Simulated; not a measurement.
```
CELL_PARAMETERS angstrom
3.62519 0.00000 0.00000
-1.81260 3.13951 0.00000
0.00000 0.00000 11.64219
ATOMIC_POSITIONS crystal
Sm 0.66667 0.33333 0.75000
Sm 0.33333 0.66667 0.25000
Sm 0.00000 0.00000 0.50000
Sm 0.00000 0.00000 0.00000
```

Space group P6₃/mmc; a structure from a database of computed crystals, not necessarily the ambient phase; the SCF solution may not be the lowest one; no Hubbard U on the f states and no spin–orbit coupling; spin-polarised.

The calculation used Kohn-Sham DFT of a periodic cell, PBEsol, built-in PAW.

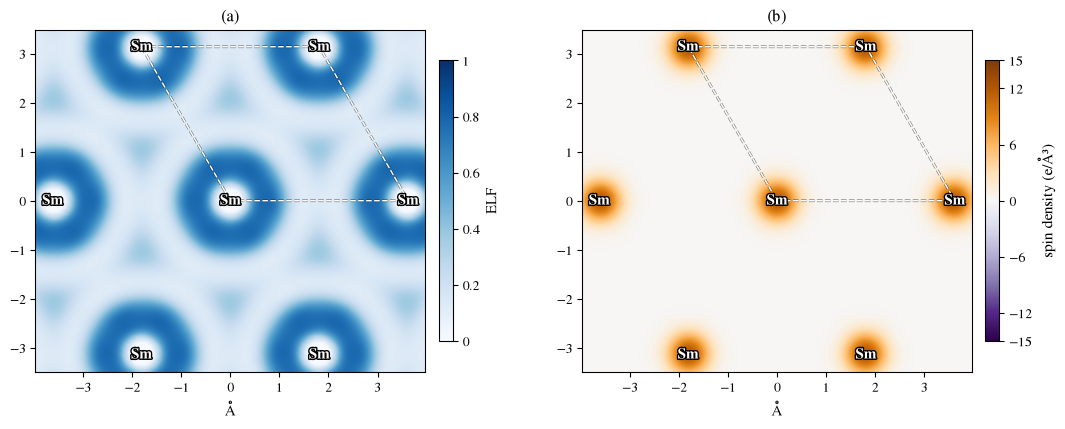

Sm. (a) ELF; (b) magnetisation density (up minus down) on the (001) plane of the conventional cell.

In a PAW calculation such maps are meaningful between the atoms, not at the nuclei.

Q: What do the fields say about this system?

A:
- The section cuts through Sm sites.
- Sm–Sm (3.63 Å): the ELF is about 0.15 at the midpoint: no shared electron pair shows on this line.
- The features right at Sm lie inside the PAW spheres, where the map follows smoothed inner orbitals and isn't to be read closely.
- The spin density sits on Sm: +6.1 μB (×4) in one cell of 4 atoms: parallel moments (a ferromagnetic arrangement) in this solution. The cell of the calculation (4 atoms) carries 26.0 μB of net spin moment.

Timing: the PBEsol single point behind this (4 atoms in its input) took 35 s (wall time) on 2 threads of Arm Neoverse V2, with a peak memory of 0.61 GiB. Command: `dft run input.yaml --threads 2 --pin off --max-ram 5632MiB --backend cpu --events-out ev --progress --plain --runs-dir out`. The host was shared, and the program was a development build.
